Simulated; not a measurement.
# Geometry relaxation, with input and output: Ag (part 2 of 2)

Ag (slab, 4 atoms in the cell); DFT PBEsol, scalar-relativistic, plane waves, PAW, no spin polarisation; cutoff 420 eV, 10×10×1 k-mesh, Gaussian smearing of 0.1 eV. The structure derives from an entry of the Crystallography Open Database. The input holds or restrains some coordinates. It belongs to a series of runs on one base structure; here: clean slab, lower half held.

Geometry of the input (Å; fractional positions):
```
2.8669  0.0000  0.0000
0.0000  2.8669  0.0000
0.0000  0.0000  23.0816
Ag 0.5000  0.5000  0.3683
Ag 0.0000  0.0000  0.4561
Ag 0.5000  0.5000  0.5439
Ag 0.0000  0.0000  0.6317
```

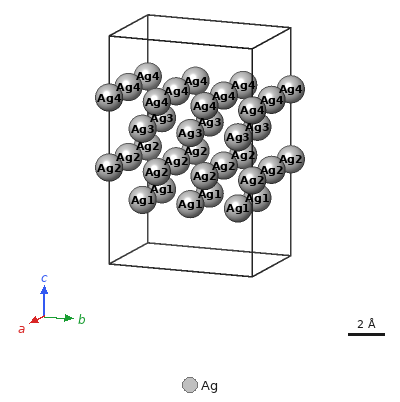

Figure 1. The geometry at step 2 of the log (spheres-only view of the 2 × 3 repeat of the cell, with the vacuum cut short, seen slightly off an axis; atoms are numbered from 1 in the order of the input).

```
WARN: The input density's exchange-correlation potential varies sharply where the density is thin. Do not read a vacuum level from v_tot or v_xc, or from such a field of the output density. On a cell that repeats whose density bears no net charge and no dipole along the vacuum's axis use v_es (v_loc + v_h of the components); under efield.dipole_correction with no amplitude use v_es + v_field, which holds any external_charges[].barrier, or the levels of the report's work_function block, which leave it out; under a non-zero efield.amplitude the vacuum is tilted and has no level; on a cell that repeats and bears such a dipole with no correction it is tilted too, and efield.dipole_correction with no amplitude gives each side of its ramp a level where efield: is served; in a cell that repeats whose density bears a net charge (total_charge, or a fill off its count) it is curved and has none; of a slab under crystal.periodic whose density bears no net charge use v_es, which has a level on each side, short of where the two are joined; of another it falls or rises all the way out and has none; of a slab beside external_charges read slab_vacuum_level instead, which it has where they leave it neutral. The grid or the basis barely resolves most such structure, and the values can differ between equally converged runs; as a rule a tighter scf.convergence.dr2_threshold does not remove it. Where the density itself ripples (under the LDA too) a higher basis.ecutwfc lessens it. The files hold the spikes' plane waves up to the density's cutoff. Files: v_tot and the like, and their columns of v_z.tsv (output.write_potential); v_xc and the like, and their columns of v_comp_z.tsv (output.write_potential_components); where files of the output density stand in their place, no point of their own thin density is over the threshold below, and this is of outcome.potential() and, of a run that writes arrays (npy), the arrays of these names. Measured: with its Gaussian average of σ = 0.25 Å subtracted twice, the exchange-correlation potential is over 0.1 eV at 1 of the grid points where the equally averaged density (valence and model cores) is under 1e-3 e/Å³, and 0.158 eV at the most among them, at an averaged density of 3.1e-7 e/Å³. See output.write_potential in the manual, Limitations
SCF converged after 7 iterations
Free energy (F): -30087.840390 eV
Harris-Foulkes:  -30087.840390 eV  (|F-HF|=2.88e-8)
Internal energy: -30087.835745 eV  (E = F + TS)
E sigma→0 (E₀):  -30087.838067 eV
Entropy (-TS):   -0.004646 eV (-1.161 meV/atom)
Fermi energy:    3.508214 eV
Dipole field:    D = 0.000337 V/Å  (p = 0.000353 e·Å, saw-weighted, corrected)
Work function:   Φ+ = 4.2736 eV   Φ− = 4.2814 eV
Levels:          The Fermi level and band energies are counted from a zero that moves with the ramp; work functions are not
--- Per-component energies (eV) ---
  E_band       = -1985.648598
  E_kinetic    = 2109.240325
  E_local      = -114627.874522  (includes V_loc(G=0)·N_el)
  E_nonlocal   = 331.489428
  E_hartree    = 56391.916956
  E_xc         = -732.770202
  E_vxc        = -934.770924  (∫ρ·V_xc dr)
  E_paw        = -15339.803730  (= ΣΔE_a)
  E_vpaw       = -1647.597153  (= ΣTr[D̂ρ^β])
  E_aug_tail   = 0.001179  (compensation charges beyond the density's cutoff)
  E_efield     = 0.000000  (sawtooth field / dipole correction)
  E_vefield    = 0.000188  (∫n·V_field dr)
  E_ewald      = 41778.673864
  E_core_change = 1.290956  (= ΣΔE_core)
  E_smearing   = -0.004646  (= −TS)
  E_closure    = -0.000000  (closes the sum)
  Σ components = -30087.840390   (vs F -30087.840390, Δ=0.00e0)
--- Forces (eV/Å), atoms counted from 1 ---
  atom   1  Ag     0.00000000     0.00000000     0.14073573
  atom   2  Ag     0.00000000     0.00000000    -0.14080388
  atom   3  Ag    -0.00000000     0.00000000    -0.00095237
  atom   4  Ag     0.00000000     0.00000000     0.00102091
  max |Σ_I F_I| component: 3.94e-7 eV/Å
--- Band table (eV; the first three rows and the last of 21) ---
  k-point 0: bands = ["-88.5154", "-88.4920", "-88.2060", "-88.1819", "-52.0574", "-51.9785", "-51.9785", "-51.9717", "-51.9393", "-51.9393", "-51.6996", "-51.6750", "-51.6722", "-51.6722", "-51.6487", "-51.6487", "-4.1020", "-3.0319", "-2.8406", "-2.6911", "-2.3847", "-2.3547", "-1.7854", "-1.4909", "-1.2174", "-1.2174", "-0.6176", "-0.6176", "-0.5234", "-0.4167", "-0.2324", "0.0683", "0.1273", "0.1273", "0.4178", "0.5143", "0.5945", "0.5945", "0.7179", "3.2059", "4.7435", "7.6679", "7.7644", "8.8009", "9.6168", "11.3157"]
  k-point 1: bands = ["-88.5146", "-88.4916", "-88.2054", "-88.1813", "-52.0554", "-51.9938", "-51.9769", "-51.9662", "-51.9485", "-51.9392", "-51.6989", "-51.6810", "-51.6743", "-51.6716", "-51.6576", "-51.6481", "-3.9038", "-2.9171", "-2.7280", "-2.5646", "-2.3463", "-2.1855", "-1.7164", "-1.4155", "-1.2596", "-1.1890", "-0.8026", "-0.6907", "-0.5514", "-0.3784", "-0.2300", "-0.1562", "0.0801", "0.1906", "0.2659", "0.3128", "0.4526", "0.6247", "1.1509", "3.5106", "5.1550", "7.8597", "7.9411", "8.9964", "9.7792", "11.5016"]
  k-point 2: bands = ["-88.5125", "-88.4904", "-88.2039", "-88.1797", "-52.0514", "-52.0206", "-51.9728", "-51.9727", "-51.9637", "-51.9390", "-51.7040", "-51.6970", "-51.6807", "-51.6726", "-51.6701", "-51.6466", "-3.3937", "-2.7539", "-2.4228", "-2.3219", "-2.2952", "-1.7213", "-1.3625", "-1.2488", "-1.2156", "-1.1268", "-1.0225", "-0.8654", "-0.7103", "-0.4315", "-0.3952", "-0.2813", "-0.2121", "0.1650", "0.1734", "0.1905", "0.4581", "0.6040", "1.8169", "4.2716", "6.1619", "8.4344", "8.4682", "9.5816", "10.2541", "10.6618"]
  k-point 20: bands = ["-88.5005", "-88.4809", "-88.1933", "-88.1691", "-52.0732", "-52.0732", "-52.0196", "-52.0196", "-52.0017", "-51.9808", "-51.7568", "-51.7568", "-51.7336", "-51.7336", "-51.6904", "-51.6645", "-2.9108", "-2.8807", "-2.7331", "-2.7331", "-2.2060", "-2.1665", "-1.9248", "-1.9248", "-0.7470", "-0.7470", "-0.0468", "-0.0368", "0.3123", "0.3123", "0.3552", "0.3553", "0.6928", "0.7128", "0.9610", "0.9848", "5.7805", "5.7805", "7.8235", "7.8235", "10.3372", "10.3372", "10.3891", "10.4027", "10.6898", "10.7008"]
--- Relaxed structure (3 steps of the walk, 3 accepted, 0 SCFs on fresh bases) ---
  F+E_penalty+E_count = -30087.84039019 eV   max|allowed force component| = 1.021e-3 eV/Å
  atoms:
    - { symbol: Ag, position: [0.5, 0.5, 0.36825836289999997] }
    - { symbol: Ag, position: [0.0, 0.0, 0.456086121] }
    - { symbol: Ag, position: [0.5, 0.5, 0.5442115158977028] }
    - { symbol: Ag, position: [1.343560968915199e-34, 0.0, 0.6301711194752274] }
```

Trajectory as extended XYZ (Å, eV, eV/Å), 3 frames, from step=1 to step=3
```
4
Lattice="2.8669 0.0000 0.0000 0.0000 2.8669 0.0000 0.0000 0.0000 23.0816" Properties=species:S:1:pos:R:3:forces:R:3 step=1 energy=-30087.83727
Ag    1.4335    1.4335    8.5000    0.0000   0.0000   0.1400
Ag    0.0000    0.0000   10.5272    0.0000   0.0000  -0.1561
Ag    1.4335    1.4335   12.5544    0.0000   0.0000   0.1561
Ag    0.0000    0.0000   14.5816    0.0000   0.0000  -0.1400
4
Lattice="2.8669 0.0000 0.0000 0.0000 2.8669 0.0000 0.0000 0.0000 23.0816" Properties=species:S:1:pos:R:3:forces:R:3 step=2 energy=-30087.83941
Ag    1.4335    1.4335    8.5000    0.0000   0.0000   0.1411
Ag    0.0000    0.0000   10.5272    0.0000   0.0000  -0.1320
Ag    1.4335    1.4335   12.5652    0.0000   0.0000  -0.0930
Ag    0.0000    0.0000   14.5264    0.0000   0.0000   0.0840
4
Lattice="2.8669 0.0000 0.0000 0.0000 2.8669 0.0000 0.0000 0.0000 23.0816" Properties=species:S:1:pos:R:3:forces:R:3 step=3 energy=-30087.84039
Ag    1.4335    1.4335    8.5000    0.0000   0.0000   0.1407
Ag    0.0000    0.0000   10.5272    0.0000   0.0000  -0.1408
Ag    1.4335    1.4335   12.5613    0.0000   0.0000  -0.0010
Ag    0.0000    0.0000   14.5454    0.0000   0.0000   0.0010
```

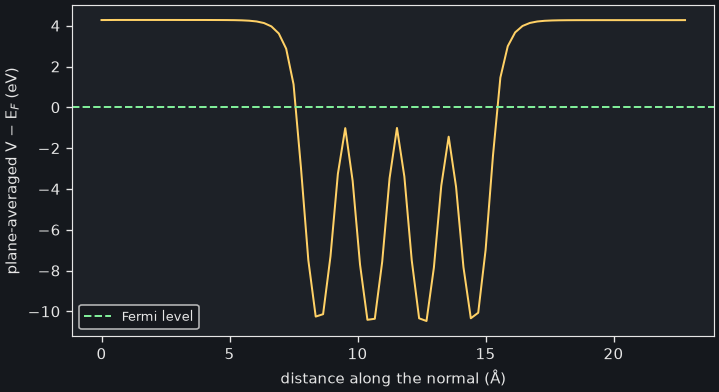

Figure 2. Plane average of the electrostatic potential energy of an electron across the cell, from the Fermi level. The vacuum level lies 4.27 eV above the Fermi level.

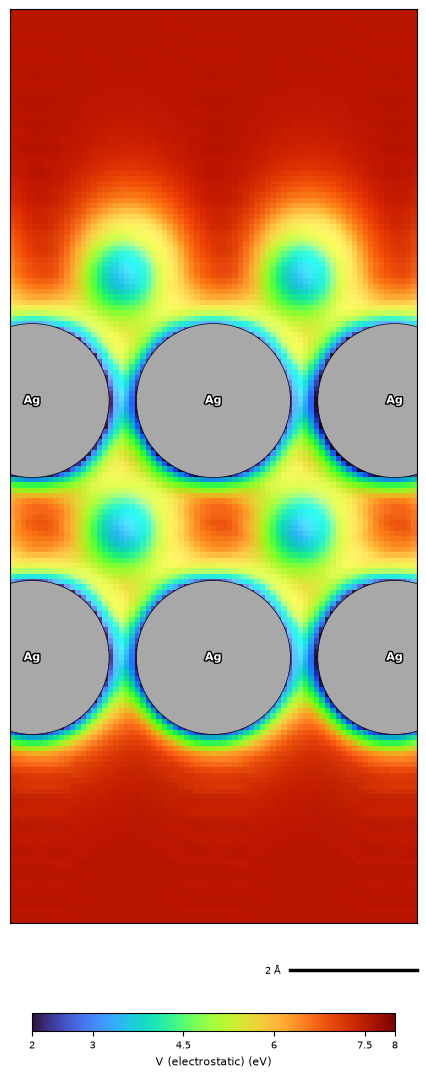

Figure 3. Electrostatic potential energy of an electron on the (010) plane of the calculation cell, a cut from vacuum to vacuum. Grey discs, where drawn, cover atomic cores. The section cuts through Ag sites. The plotted fields are those of the smooth pseudo-waves, so they aren't physical inside the PAW spheres.

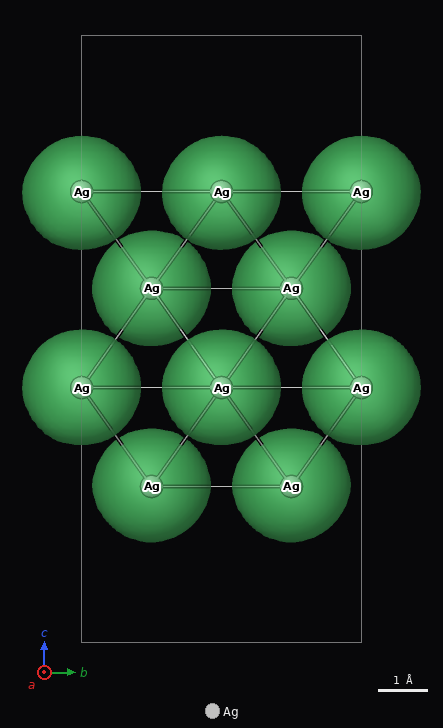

Figure 4. Isosurface of the valence electron density at 0.3 e/Å³ (green), seen along the a axis. Sticks mark near contacts. At this value the density breaks into separate islands; it holds about 90 % of the electrons treated as valence (semicore included). It is pinched off along the Ag–Ag (2.84 Å) contacts. On the grid the lowest density along these lines, outside the cores, is 0.24 e/Å³ (Ag–Ag, 2.84 Å).

Summary

| quantity | value |
| --- | --- |
| outcome | converged under the restraints of the input |
| electrons treated | 76 |
| free energy | −30087.8404 eV |
| work function, top face | 4.27 eV |
| work function, bottom face | 4.28 eV |
| Fermi energy | 3.508 eV |
| gap on the k-point mesh | none (metallic) |
| final volume | 189.71 Å³ |
| work function (upper face) | 4.27 eV |
| largest force (length of the vector) at the end, held atoms and coordinates included | 0.141 eV/Å |
| wall time | 27 s (CPU time 54 s) |
| peak memory | 0.46 GiB |

Remarks

The program warns: the exchange-correlation potential is rough where the density is thin.

Hardware: 2 threads of Arm Neoverse V1. The host was shared with other jobs. The program was a development build.
